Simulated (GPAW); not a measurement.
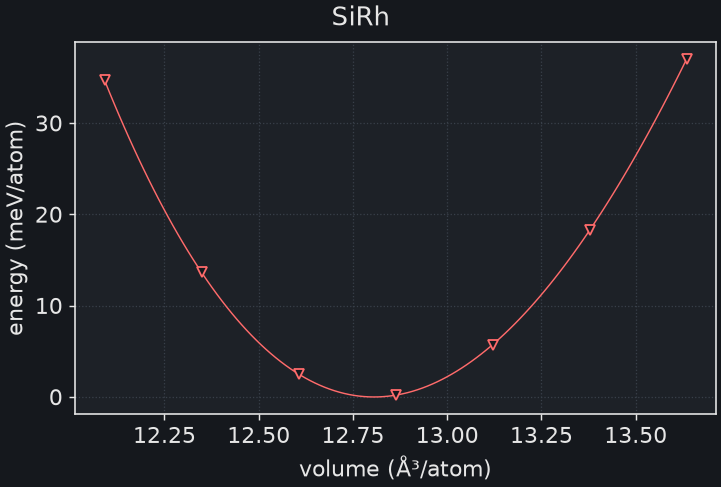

The figure shows the energy against volume for SiRh, space group P2_13 (No. 198).

Structure:
```yaml
crystal:
  lattice:
    - [4.68608, 0.00000, 0.00000]
    - [0.00000, 4.68608, 0.00000]
    - [0.00000, 0.00000, 4.68608]
  atoms:
    - { symbol: Rh, position: [0.15329, 0.15329, 0.15329] }
    - { symbol: Rh, position: [0.34671, 0.84671, 0.65329] }
    - { symbol: Rh, position: [0.65329, 0.34671, 0.84671] }
    - { symbol: Rh, position: [0.84671, 0.65329, 0.34671] }
    - { symbol: Si, position: [0.84190, 0.84190, 0.84190] }
    - { symbol: Si, position: [0.65810, 0.15810, 0.34190] }
    - { symbol: Si, position: [0.34190, 0.65810, 0.15810] }
    - { symbol: Si, position: [0.15810, 0.34190, 0.65810] }
```

How it was computed, with GPAW 26.7.0: PAW DFT in plane waves, on a grid or in atomic orbitals, no spin polarisation; energies at scaled volumes of the given cell, shape and fractions fixed, counted from the fit's minimum, third-order Birch-Murnaghan fit. Level: AM05.

- k mesh: 4×4×4
- occupations: Fermi–Dirac
- smearing width: 0.05 eV
- potentials: PAW data sets made by gpaw setup for the functional
- wave cutoff: 600 eV
- program settings: basis pw

What equilibrium volume and bulk modulus follow from the curve?

Answer. A third-order Birch–Murnaghan fit gives V0 = 12.81 Å³/atom, B0 = 249 GPa and B′ = 4.8.

Caveats: shape and atomic fractions are frozen while scaling, which makes layered, chain and framework solids too stiff.

The AM05 equation of state behind this (8 atoms in its input) needed 17 min of wall time on one thread of Arm Neoverse N1. The host was shared, so the time is rough.
